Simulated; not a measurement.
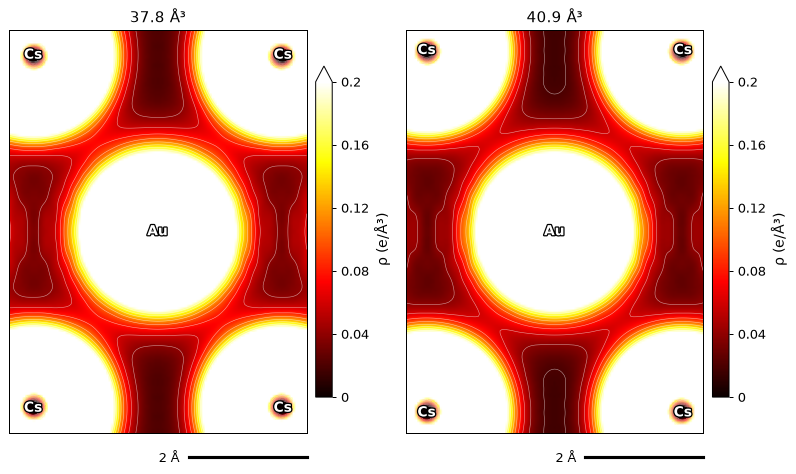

CsAu. The valence electron density of cells scaled evenly to different volumes (given per atom above each panel), on the (11̄0) plane of each (indices in the axes of the cell below), at one length scale and on one colour scale.

Computed with Kohn-Sham DFT of a periodic cell, PBE0, built-in PAW.

The density is the valence pseudo-density of a PAW calculation; it isn't the true density close to the nuclei.

The largest cell:

```
Au Cs
1.0
     4.34151    0.00000    0.00000
     0.00000    4.34151    0.00000
     0.00000    0.00000    4.34151
Au Cs
1 1
Cartesian
  0.0000 0.0000 0.0000
  2.1708 2.1708 2.1708
```

| volume (Å³/atom) | Cs–Au contact in the plane (Å) | ρ at its midpoint (e/Å³) | pressure (GPa) | gap on the mesh (eV) | 
| --- | --- | --- | --- | --- |
| 37.83 | 3.663 | 0.075 | 1.4 | 1.73 | 
| 38.60 | 3.688 | ? | ? | ? | 
| 40.92 | 3.760 | 0.063 | 0.3 | 1.85 | 

**Estimate the missing row, and compare with the calculation.**

Over the known rows ln ρ falls by 1.80 per Å of Cs–Au distance (the line through the two), which gives 0.072 e/Å³ at 3.688 Å; the calculation gives 0.072 e/Å³. For the pressure, a straight line in volume between the neighbouring rows gives 1.1 GPa; the calculation gives 1.1. For the gap on the mesh, a straight line in volume between the neighbouring rows gives 1.76 eV; the calculation gives 1.76.

Cost: 3 timed runs behind this (PBE0 single point; inputs of 2 atoms) needed 18 to 39 s of wall time each, on one NVIDIA H100 GPU, with 2 threads of AMD EPYC 7R13 (Zen 3). The hosts were shared, and the program was a development build.
